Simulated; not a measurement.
## PbF2: field-gradient calculation

PbF2 (3 atoms in the cell), computed with DFT, LDA, all-electron PAW with datasets made for the crystal, scalar-relativistic, no spin polarisation.

The structure derives from an entry of the Crystallography Open Database. It belongs to a series of runs on one base structure; here: equal xy, yz and zx shear strains of +1 %, crystal datasets. Figures and captions count atoms from 1; the log counts them from 0 in places.

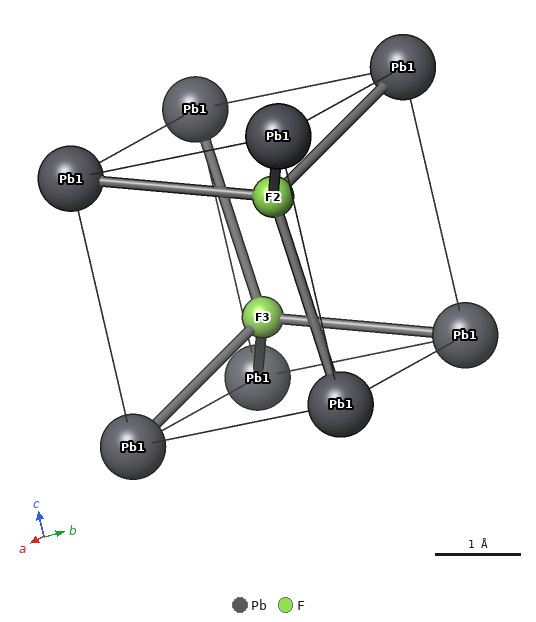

Fig. 1: The structure (ball-and-stick view of the reduced cell, seen slightly off an axis; atoms are numbered from 1 in the order of the input). An atom can appear more than once, as a periodic image.

Summary:

| quantity | value |
| --- | --- |
| outcome | converged |
| space group (tolerance 0.01 Å) | R-3m (166) |
| electrons in bands | 28 |
| free energy | −573172.5671 eV |
| Fermi energy | 9.341 eV |
| gap on the k-point mesh | 4.28 eV |
| pressure | −4.87 GPa |
| field gradient V_zz (10²¹ V/m²) | Pb 2.35, F −0.0601, F −0.0601 |
| largest force (length of the vector) | 0.028 eV/Å |
| hardware | 1 thread of Arm Neoverse V1, 24 GiB of memory available, shared host |
| wall time | 9.4 s |
| peak memory | 0.5 GiB |

Remarks:

Warnings of the run: the field gradients leave out spin–orbit coupling. Spin–orbit coupling is left out, which matters for Pb.

Input file:
```yaml
crystal:
  lattice:
    - [0.0296985, 2.98469925, 2.98469925]
    - [2.98469925, 0.0296985, 2.98469925]
    - [2.98469925, 2.98469925, 0.0296985]
  atoms:
    - { symbol: Pb, position: [0.0, 0.0, 0.0] }
    - { symbol: F, position: [0.25, 0.25, 0.25] }
    - { symbol: F, position: [0.75, 0.75, 0.75] }
kpoints:
  mp_grid: { grid: [7, 7, 7] }
scf:
  occupations: { method: fermi_dirac, width: 0.03 }
hamiltonian:
  xc: lda
  pseudopotentials: { kind: all_electron, datasets: crystal }
output:
  forces: true
  stress: true
  eigenvalues: true
  efg: { contact_densities: true }
```

Command:
```bash
dft run input.yaml --threads 1 --pin off --max-ram 4096MiB --backend cpu --events-out ev --progress --plain --runs-dir out
```

What the program printed:
```
hamiltonian.pseudopotentials.datasets: crystal makes datasets for this crystal and solves the spheres of its atoms anew in each pass: cutoff 280.0 eV, the density's 1120.0 eV; recipe b18ed9e82319.33, for an error of 0.50 meV an atom under PBE, 1.5 meV for the cell; an energy difference from a run of another recipe may be off by several times the error for the cell, under r2SCAN by more, where some 0.1 meV an atom stays at smaller errors; F in spheres of 1.185 Å, 7 of its electrons in bands; Pb in spheres of 1.376 Å, 14 of its electrons in bands, 8 on its site; only band paths and densities of states list, in semicore columns, the levels of the semicore shells that are solved separately: 5s of Pb, 5p of Pb
Pb: output.efg is read without spin–orbit coupling, which moves field gradients at and beside such atoms by some per cent and up to a factor of two; PAW files take it under magnetization.noncollinear and magnetization.spin_orbit
Engine: dft, aarch64-unknown-linux-gnu
Pseudopotentials: kind: all_electron
Pseudopotential: Pb, paw, valence charge 22, recommended cutoff 280 eV (normal), crystal/all_electron/lda/scalar/gaussian/Pb, Koelling and Harmon's equation, gaussian nucleus
Pseudopotential: F, paw, valence charge 7, recommended cutoff 280 eV (normal), crystal/all_electron/lda/scalar/gaussian/F, Koelling and Harmon's equation, gaussian nucleus
Functional definition: SPW92
  exchange = slater_x
  correlation = pw_c
Crystal: 3 atoms, lattice volume = 52.384 Å³
Basis set: ecut = 280 eV, 537 PW (Γ)
Bands: 18, of which v1, the nominal top of the filled ones, is band 14 counted from 1 (13 counted from 0)
Symmetry: 12 space group operations
Space group: R-3m (ITA 166), of the structure as read, at distance tolerance 3.7e-5 Å
k-points: 44 of 343
Non-local potential: Pb, projectors of the file, l = 0: 1, l = 1: 1, l = 2: 2
Non-local potential: F, projectors of the file, l = 0: 2, l = 1: 2
PAW form: soft (Blöchl's): semilocal exchange-correlation on the pseudo side does not see the compensation charge
PAW one-centre angular grid: Pb, 590 points (default); XC on its mesh's 1809 points in the sphere
PAW one-centre angular grid: F, 110 points (default); XC on its mesh's 1987 points in the sphere
Initial density: superposition of atomic densities (neutral atoms: chi_scale 0, normalization atom)
Initial wavefunctions: pseudopotential atomic-orbital guess
Functional: x = slater, c = lda
iter 1 solved again at ethr=1.74e-2 eV; its pass at ethr=1.00e-1 eV (dr2=4.88e0 eV) is discarded
SCF iter   1: F=—  HF=-573174.214719 eV  |F-HF|=—  |Δ(HF+E_count)|=         —  Δρ=8.99e-2  dr2=4.88e0  ethr=1.74e-2  ⟨swp⟩=2.0  Hψ=3710  notcnv=0
preconditioner: auto → none  [insulator: Δε(μ)=5.392 eV  Ē_g=17.492 eV  σ=0.030 eV  W_gap=1.00  n_scr=14 (ndim 8)  ℏωp=27.1 eV  f_vac=0.055  D(μ)=0.00/eV (n_scr^D=0)  ε∞_Penn≈3.4]
SCF iter   2: F=—  HF=-573173.167220 eV  |F-HF|=—  |Δ(HF+E_count)|=    1.05e0  Δρ=5.81e-2  dr2=1.18e0  ethr=1.74e-2  ⟨swp⟩=3.1  Hψ=2121  notcnv=0  defer=1
iter 3 solved again at ethr=3.99e-4 eV; its pass at ethr=4.20e-3 eV (dr2=1.12e-1 eV) is discarded
SCF iter   3: F=—  HF=-573172.593271 eV  |F-HF|=—  |Δ(HF+E_count)|=   5.74e-1  Δρ=1.24e-2  dr2=1.14e-1  ethr=3.99e-4  ⟨swp⟩=2.0  Hψ=3855  notcnv=0
SCF iter   4: F=—  HF=-573172.567871 eV  |F-HF|=—  |Δ(HF+E_count)|=   2.54e-2  Δρ=3.87e-3  dr2=7.28e-3  ethr=3.99e-4  ⟨swp⟩=3.0  Hψ=1841  notcnv=0
SCF iter   5: F=—  HF=-573172.567179 eV  |F-HF|=—  |Δ(HF+E_count)|=   6.92e-4  Δρ=7.29e-4  dr2=2.84e-4  ethr=2.60e-5  ⟨swp⟩=3.0  Hψ=1733  notcnv=0
SCF iter   6: F=—  HF=-573172.567080 eV  |F-HF|=—  |Δ(HF+E_count)|=   9.91e-5  Δρ=6.58e-5  dr2=5.50e-7  ethr=1.01e-6  ⟨swp⟩=3.0  Hψ=1975  notcnv=0
SCF iter   7: F=—  HF=-573172.567079 eV  |F-HF|=—  |Δ(HF+E_count)|=   7.97e-7  Δρ=4.24e-5  dr2=7.61e-7  ethr=1.96e-9  ⟨swp⟩=3.4  Hψ=2048  notcnv=0
SCF iter   8: F=—  HF=-573172.567079 eV  |F-HF|=—  |Δ(HF+E_count)|=   1.85e-7  Δρ=1.38e-5  dr2=1.17e-7  ethr=1.96e-9  ⟨swp⟩=2.7  Hψ=1476  notcnv=0
SCF iter   9: F=-573172.567079 eV  HF=-573172.567079 eV  |F-HF|=2.10e-9  |Δ(HF+E_count)|=   4.33e-8  Δρ=2.26e-6  dr2=2.86e-9  ethr=4.18e-10  ⟨swp⟩=3.0  Hψ=1612  notcnv=0
SCF 1 converged in 9 iterations: F = -573172.567082 eV  dr2 = 2.86e-9
  Residual-converged pass: ⟨swp⟩=2.8  Hψ=1547  notcnv=0  max |occ|·‖R‖ = 5.7e-6 eV (tolerance 6.5e-6 eV)  dr2=2.77e-9  dr2_onsite=1.05e-9  max |Δocc| = 0.0e0
  greatest PAW one-centre occupation: 0.979 electrons in one spin orbital (limit 2), on the Pb atom at site 0 (counted from 0), in its partial waves of l = 2
```

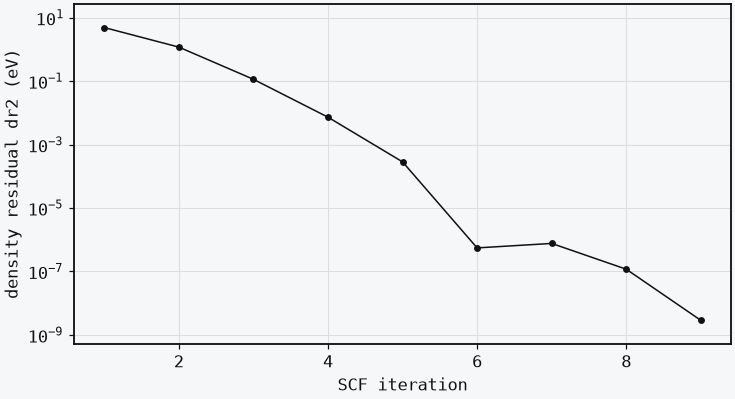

Fig. 2: Convergence of the self-consistent field: density residual dr2 against the SCF iteration. The residual falls almost steadily, with no more than small rises.

```
SCF converged after 9 iterations
Free energy (F): -573172.567082 eV
Harris-Foulkes:  -573172.567082 eV  (|F-HF|=2.10e-9)
Internal energy: -573172.567082 eV  (E = F + TS)
E sigma→0 (E₀):  -573172.567082 eV
Past the cutoff: the bands carry plane waves up to 1.75 times it, of which those up to 1.5 times it add -0.000232 eV an atom, each by itself; the spheres take 0.000286 eV an atom off the energy for waves past 1.75 times it
By the cutoff:   a pressure is off by up to 0.007 GPa (1.2 times the spheres' own share and the shells' term, over an atom's volume, and 0.004 GPa: a bound that held against runs at twice the plane waves)
Past the cutoffs: a stress includes 0.0031 GPa for waves and charges beyond them, in addition to the slope of what the spheres take
In the spheres:  the bands' charges fall short by 4.2e-7 e at most (sound up to 1e-3), those of shells solved beside the bands by 6.4e-8 e (sound up to 5e-4)
Fermi energy:    9.341247 eV
--- Per-component energies (eV) ---
  E_band       = -58.779116
  E_kinetic    = 325.729215
  E_local      = -3940.754053  (includes V_loc(G=0)·N_el)
  E_nonlocal   = 179.745059
  E_hartree    = 1966.124858
  E_xc         = -144.622674
  E_vxc        = -183.955719  (∫ρ·V_xc dr)
  E_paw        = -577973.559552  (= ΣΔE_a)
  E_vpaw       = -10749.209493  (= ΣTr[D̂ρ^β])
  E_ewald      = -3962.648105
  E_smearing   = -0.000000  (= −TS)
  E_closure    = 10377.418171  (closes the sum)
  Σ components = -573172.567082   (vs F -573172.567082, Δ=0.00e0)
  The terms above E_closure are by the made datasets' own strengths, without shells solved beside the bands.
--- Forces (eV/Å), atoms counted from 1 ---
  atom   1  Pb    -0.00000000    -0.00000000    -0.00000000
  atom   2  F     -0.01624863    -0.01624863    -0.01624863
  atom   3  F      0.01624863     0.01624863     0.01624863
  max |Σ_I F_I| component: 1.04e-17 eV/Å
--- Stress (GPa, compression-positive) ---
       -4.871837      -0.259534      -0.259534
       -0.259534      -4.871837      -0.259534
       -0.259534      -0.259534      -4.871837
  P = ⅓ Tr σ = -4.8718 GPa (-48.718 kbar)
  It holds what live shells' own plane waves past their cutoff add
--- PAW observables at the nuclei: V_zz in 10²¹ V/m², potentials from the cell's mean, atoms counted from 1 ---
  atom   1  Pb V_zz =    +2.345872   η = 0.0000   by run symmetry: allowed
            electrostatic potential = -17469.675034 V   contact ρ = 16457742.784111 e/Å³
  atom   2  F  V_zz =    -0.060134   η = 0.0000   by run symmetry: allowed
            electrostatic potential = -737.774059 V   contact ρ = 3087.355811 e/Å³
  atom   3  F  V_zz =    -0.060134   η = 0.0000   by run symmetry: allowed
            electrostatic potential = -737.774059 V   contact ρ = 3087.355811 e/Å³
--- Band table (eV; the first three rows and the last of 44) ---
  k-point 0: bands = ["-13.4746", "-12.8183", "-7.0891", "-7.0880", "-7.0880", "-7.0164", "-7.0164", "2.4597", "4.7252", "4.7493", "4.7493", "5.2226", "5.2226", "5.2750", "13.6348", "13.8342"]
  k-point 1: bands = ["-13.4330", "-12.8562", "-7.0807", "-7.0794", "-7.0439", "-7.0166", "-7.0160", "2.1370", "4.5745", "4.6904", "4.7011", "5.1941", "5.2317", "5.7416", "13.1288", "13.8298"]
  k-point 2: bands = ["-13.3280", "-12.9496", "-7.0689", "-7.0674", "-7.0100", "-7.0075", "-6.9483", "1.5885", "4.3467", "4.5958", "4.6075", "5.1302", "5.1469", "6.5519", "12.3718", "14.2184"]
  k-point 43: bands = ["-13.1674", "-13.0939", "-7.0531", "-7.0483", "-6.9999", "-6.9870", "-6.8898", "1.0967", "4.0377", "4.3557", "4.5896", "5.2083", "5.3444", "7.1184", "12.1602", "14.2126"]
```
